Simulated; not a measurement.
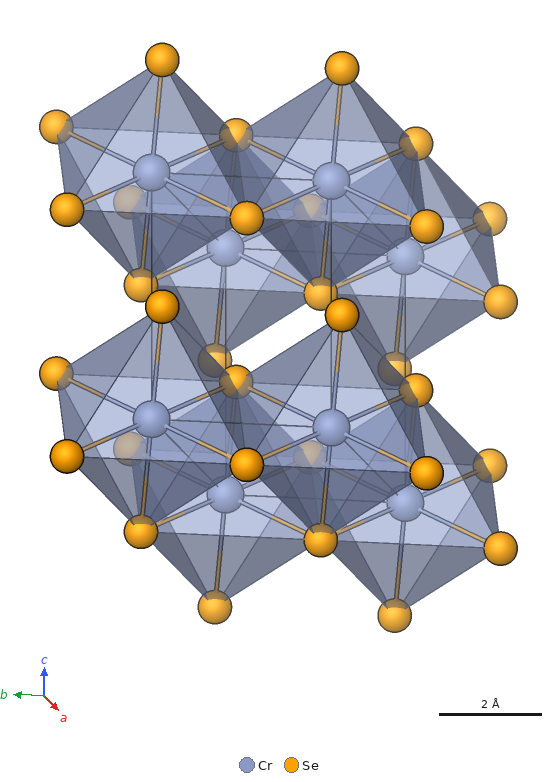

**Figure 1.** The starting structure (polyhedral view of the cell of the calculation, seen at an oblique angle; polyhedra are completed across the faces of the cell).

CrSe2: geometry relaxation (part 1 of 2)

System: CrSe2 (3 atoms in the cell).
Method: DFT PBE+U+D3(BJ), scalar-relativistic, plane waves, PAW, Ueff = 3.7 eV on Cr d, spin-polarised.

The structure derives from a Materials Project entry. Figures and captions count atoms from 1; the log counts them from 0 in places.

**Input file**
```yaml
crystal:
  lattice:
    - [3.5704506669, 0.0, 0.0]
    - [-1.7852253335, 3.0921009805, 0.0]
    - [0.0, 0.0, 5.4779894899]
  atoms:
    - { symbol: Cr, position: [0.0, 0.0, 0.0], spin: 3.37 }
    - { symbol: Se, position: [0.6666666667, 0.3333333333, 0.7360315451] }
    - { symbol: Se, position: [0.3333333333, 0.6666666667, 0.2639684549] }
basis:
  ecutwfc: 420
  ecutrho_ratio: 4
kpoints:
  mp_grid: { grid: [10, 10, 6] }
hamiltonian:
  xc: pbe
  hubbard:
    sites:
      - { species: Cr, l: d, u_eff: 3.7, starting_ns: start.occupation_matrices }
    ns_hold: { iters: 6 }
  dispersion: d3bj
scf:
  occupations: { method: gaussian, width: 0.05 }
  lower_state_search: "off"
output:
  forces: true
  stress: true
  eigenvalues: true
  populations: true
magnetization:
  spin_polarized: true
relax:
  f_tol: 0.01
  max_steps: 40
  cell: { stress_tol: 0.1, fix: [volume] }
```

Launch command:
```bash
dft run input.yaml --threads 4 --pin off --max-ram 10240MiB --backend cpu --events-out ev --progress --plain --runs-dir out
```

**Output**
```
Cr: projections on atomic orbitals take those of the free atom [Ne] 3s2 3p6 3d5 4s1, of charge +0.00 (hamiltonian.pseudopotentials.projection_atoms); the dataset's partial waves leave at most 7.0e-7 of an orbital's norm unspanned inside its sphere
Se: projections on atomic orbitals take those of the free atom [Ar] 3d10 4s2 4p4, of charge +0.00 (hamiltonian.pseudopotentials.projection_atoms); the dataset's partial waves leave at most 2.3e-6 of an orbital's norm unspanned inside its sphere
hamiltonian.hubbard.sites[].starting_ns: atoms 0 take their starting occupation matrices from start.occupation_matrices, whose run converged (SHA-256 )
Engine: dft, aarch64-unknown-linux-gnu
Pseudopotentials: kind: paw
Pseudopotential: Cr, paw, valence charge 14, recommended cutoff 420 eV (normal), Cr.paw
Pseudopotential: Se, paw, valence charge 16, recommended cutoff 420 eV (normal), Se.paw
Functional definition: PBE
  parameter kappa = 0.804
  parameter beta = 0.06672455060314922
  exchange = pbe_x(kappa = kappa, mu = beta*pi^2/3)
  correlation = pbe_c(beta = beta)
Crystal: 3 atoms, lattice volume = 60.478 Å³
Basis set: ecut = 420 eV, 1141 PW (Γ), exchange–correlation on 48×48×80 points (8 copies of the dense FFT grid, shifted against one another)
Bands: 30, of which v1, the nominal top of the filled ones, is band 23 counted from 1 (22 counted from 0)
Symmetry: 12 space group operations
Space group: P-3m1 (ITA 164), of the structure as read, at distance tolerance 3.9e-5 Å
Magnetic group: BNS 164.85 (UNI 1315), of the structure as read, at distance tolerance 3.9e-5 Å
k-points: 72 of 600
Non-local potential: Cr, projectors of the file, l = 0: 3, l = 1: 2, l = 2: 3, l = 3: 1
Non-local potential: Se, projectors of the file, l = 0: 2, l = 1: 2, l = 2: 3, l = 3: 1
PAW form: soft (Blöchl's): semilocal exchange-correlation on the pseudo side does not see the compensation charge
PAW one-centre angular grid: Cr, 590 points (default); XC on 64 Gauss nodes
PAW one-centre angular grid: Se, 590 points (default); XC on 64 Gauss nodes
Initial density: superposition of atomic densities (chi_scale 0.1, normalization cell, long waves kept (reshape's long-wave potential 0.04 eV rms))
Starting moments: Σ|m| = 3.37 μB on 1 of 3 sites
Initial wavefunctions: pseudopotential atomic-orbital guess
Functional: x = pbe(κ = 0.804, μ = 0.2195149727645171), c = pbe(β = 0.06672455060314922)
SCF iter   1: F=—  HF=-14316.096452 eV  |F-HF|=—  |Δ(HF+E_count)|=         —  Δρ=3.42e-2 (↑3.42e-2 ↓2.73e-2)  dr2=1.79e0  dr2_m=3.25e-1  M=2.853 μB ∫|m|=3.903 μB  β_m=1.00  ethr=3.10e-3  ⟨swp⟩=5.3  Hψ=15870  notcnv=0
preconditioner: auto → Resta (q_TF=auto, 2.607 Å⁻¹)  ε∞=5.3  [insulator: Δε(μ)=0.060 eV  Ē_g=9.770 eV  σ=0.050 eV  W_gap=0.60  n_scr=22 (ndim 8)  ℏωp=20.3 eV  f_vac=0.008  D(μ)=0.99/eV (n_scr^D=2)  ε∞_Penn≈5.3]
spin=Collinear: Resta preconditioning applied to the charge; magnetization (m = ρ↑ − ρ↓) channel mixes plain (no charge-response kernel on spin).
SCF iter   2: F=—  HF=-14316.361704 eV  |F-HF|=—  |Δ(HF+E_count)|=   2.65e-1  Δρ=1.66e-2 (↑1.66e-2 ↓1.49e-2)  dr2=8.00e-1  dr2_m=1.21e-2  M=2.635 μB ∫|m|=4.155 μB  β_m=1.00  ethr=3.10e-3  ⟨swp⟩=2.0  Hψ=6194  notcnv=0  defer=290
preconditioner: auto → Kerker (q_TF=auto, 2.607 Å⁻¹)  [metal: Δε(μ)=0.010 eV  Ē_g=9.894 eV  σ=0.050 eV  W_gap=0.11  n_scr=22 (ndim 8)  ℏωp=20.3 eV  f_vac=0.008  D(μ)=1.72/eV (n_scr^D=8)]
spin=Collinear: Kerker preconditioning applied to the charge; magnetization (m = ρ↑ − ρ↓) channel mixes plain (no charge-response kernel on spin).
SCF iter   3: F=—  HF=-14316.167053 eV  |F-HF|=—  |Δ(HF+E_count)|=   1.95e-1  Δρ=5.77e-3 (↑5.14e-3 ↓5.77e-3)  dr2=4.42e-2  dr2_m=3.55e-3  M=2.579 μB ∫|m|=4.279 μB  β_m=1.00  ethr=1.74e-3  ⟨swp⟩=2.1  Hψ=5763  notcnv=0  defer=290
SCF iter   4: F=—  HF=-14316.152644 eV  |F-HF|=—  |Δ(HF+E_count)|=   1.44e-2  Δρ=3.03e-3 (↑2.71e-3 ↓3.03e-3)  dr2=1.42e-2  dr2_m=1.73e-4  M=2.549 μB ∫|m|=4.309 μB  β_m=0.30  ethr=9.62e-5  ⟨swp⟩=2.0  Hψ=5773  notcnv=0  defer=291
SCF iter   5: F=—  HF=-14316.154855 eV  |F-HF|=—  |Δ(HF+E_count)|=   2.21e-3  Δρ=8.55e-4 (↑8.55e-4 ↓7.30e-4)  dr2=8.72e-4  dr2_m=9.03e-5  M=2.557 μB ∫|m|=4.302 μB  β_m=1.00  ethr=3.09e-5  ⟨swp⟩=2.1  Hψ=7661  notcnv=0  defer=291
SCF iter   6: F=—  HF=-14316.157159 eV  |F-HF|=—  |Δ(HF+E_count)|=   2.30e-3  Δρ=6.10e-4 (↑5.44e-4 ↓6.10e-4)  dr2=6.76e-4  dr2_m=8.45e-6  M=2.553 μB ∫|m|=4.302 μB  β_m=0.30  ethr=1.90e-6  ⟨swp⟩=2.0  Hψ=7303  notcnv=0  defer=291
SCF iter   7: F=—  HF=-14316.158656 eV  |F-HF|=—  |Δ(HF+E_count)|=   1.50e-3  Δρ=4.14e-4 (↑2.48e-4 ↓4.14e-4)  dr2=3.04e-4  dr2_m=2.46e-5  M=2.553 μB ∫|m|=4.294 μB  β_m=0.30  ethr=1.47e-6  ⟨swp⟩=2.0  Hψ=7437  notcnv=0  defer=291
Mixer restart at iter 7: flushing history
spin-set hold released at iteration 7 (site moments contracting): the magnetisation degrees of freedom join the quasi-Newton model from the next iteration; the mixer history was flushed
SCF iter   8: F=—  HF=-14316.159390 eV  |F-HF|=—  |Δ(HF+E_count)|=         —  Δρ=3.48e-4 (↑3.48e-4 ↓3.44e-4)  dr2=1.35e-4  dr2_m=5.04e-5  M=2.553 μB ∫|m|=4.289 μB  β_m=0.30  ethr=6.62e-7  ⟨swp⟩=2.8  Hψ=7611  notcnv=0  defer=291
SCF iter   9: F=—  HF=-14316.159828 eV  |F-HF|=—  |Δ(HF+E_count)|=   4.38e-4  Δρ=3.65e-4 (↑3.65e-4 ↓3.10e-4)  dr2=9.06e-5  dr2_m=5.27e-5  M=2.554 μB ∫|m|=4.285 μB  β_m=0.65  ethr=2.93e-7  ⟨swp⟩=2.4  Hψ=6432  notcnv=0  defer=291
SCF iter  10: F=—  HF=-14316.160418 eV  |F-HF|=—  |Δ(HF+E_count)|=   5.90e-4  Δρ=2.15e-4 (↑2.15e-4 ↓1.79e-4)  dr2=1.89e-5  dr2_m=1.97e-5  M=2.556 μB ∫|m|=4.270 μB  β_m=0.82  ethr=1.97e-7  ⟨swp⟩=2.0  Hψ=7579  notcnv=0  defer=291
SCF iter  11: F=—  HF=-14316.160463 eV  |F-HF|=—  |Δ(HF+E_count)|=   4.52e-5  Δρ=1.85e-4 (↑1.85e-4 ↓7.11e-5)  dr2=1.21e-5  dr2_m=8.16e-6  M=2.557 μB ∫|m|=4.263 μB  β_m=0.89  ethr=4.11e-8  ⟨swp⟩=2.0  Hψ=7230  notcnv=0  defer=291
SCF iter  12: F=—  HF=-14316.160477 eV  |F-HF|=—  |Δ(HF+E_count)|=   1.38e-5  Δρ=1.31e-4 (↑1.31e-4 ↓4.97e-5)  dr2=2.21e-5  dr2_m=1.22e-6  M=2.559 μB ∫|m|=4.258 μB  β_m=0.65  ethr=2.63e-8  ⟨swp⟩=2.0  Hψ=7325  notcnv=0  defer=291
SCF iter  13: F=—  HF=-14316.160474 eV  |F-HF|=—  |Δ(HF+E_count)|=   2.95e-6  Δρ=1.80e-5 (↑1.42e-5 ↓1.80e-5)  dr2=9.81e-7  dr2_m=4.80e-8  M=2.559 μB ∫|m|=4.258 μB  β_m=0.72  ethr=2.63e-8  ⟨swp⟩=2.2  Hψ=5862  notcnv=0  defer=291
SCF iter  14: F=—  HF=-14316.160474 eV  |F-HF|=—  |Δ(HF+E_count)|=   2.56e-7  Δρ=1.25e-5 (↑1.25e-5 ↓6.63e-6)  dr2=3.78e-7  dr2_m=1.31e-8  M=2.559 μB ∫|m|=4.257 μB  β_m=0.81  ethr=2.13e-9  ⟨swp⟩=2.2  Hψ=5574  notcnv=0  defer=291
SCF iter  15: F=-14316.160474 eV  HF=-14316.160474 eV  |F-HF|=3.78e-9  |Δ(HF+E_count)|=   6.74e-9  Δρ=2.69e-6 (↑1.91e-6 ↓2.69e-6)  dr2=1.91e-8  dr2_m=3.74e-10  M=2.559 μB ∫|m|=4.257 μB  ethr=2.17e-10  ⟨swp⟩=7.6  Hψ=17315  notcnv=0
WARN: dispersion: an atom stands within reach of a switch of its C6 between two reference coordination numbers of its element: through that C6 alone, e_disp changes by 0.025 eV or more while the distances to its neighbours run over a stretch of 0.05 Å that contains this geometry (sites counted from 0 in the run's list of atoms or, in a supercell that it derives, in that cell's: here a list of 3) — site 0 (Cr): coordination number 6.001 (about 5.80 to 6.20 with every neighbour 0.05 Å farther or nearer), switch near 6.223 between the references 1.827 (weight 1.00) and 10.619 (weight 0.00), e_disp changing by some 0.05 eV. This is how the published method behaves, and the energy and the forces stay consistent. Where you compare this geometry's total energy with another's, compare their components.e_disp too, and, where the geometries are yours to choose, keep both on one side of the switch, which a site's coordination number tells: a relaxation that ends in reach of it can search the other side under relax.adjacent_minimum: search, except where no move that the cell, the constraints and the symmetry allow carries the atom there
SCF 1 converged in 15 iterations: F = -14316.160474 eV  dr2 = 1.91e-8
  greatest PAW one-centre occupation: 1.000 electrons in one spin orbital (limit 2), on the Cr atom at site 0 (counted from 0), in its partial waves of l = 0
relax step   1: F+E_penalty+E_count = -14316.16047421 eV  Δ(F+E_penalty+E_count) = +0.000e0 eV  max|allowed force component| = 5.685e-3 eV/Å  Δτ_max = 0.0000 Å  P = +0.048 GPa  Ω = 60.478 Å³  fix = [volume]  reactions: volume +0.048 GPa  (15 SCF iters, dr2 threshold 1.00e-7 eV, accepted)
Initial density: handed on by an earlier stage of this run
Starting moments: Σ|m| = 3.37 μB on 1 of 3 sites; this step starts from the density that it was given
Initial wavefunctions: pseudopotential atomic-orbital guess (no wavefunctions were taken with the density)
iter 1 solved again at ethr=7.10e-8 eV; its pass at ethr=3.10e-3 eV (dr2=3.26e-5 eV) is discarded
```

Cost: the PBE+U+D3(BJ) fixed-volume relaxation behind this (3 atoms in its input) took 20 s of wall time on 4 threads of Arm Neoverse N1, with a peak memory of 0.6 GiB. The host was shared, so the time is rough. The program was a development build.
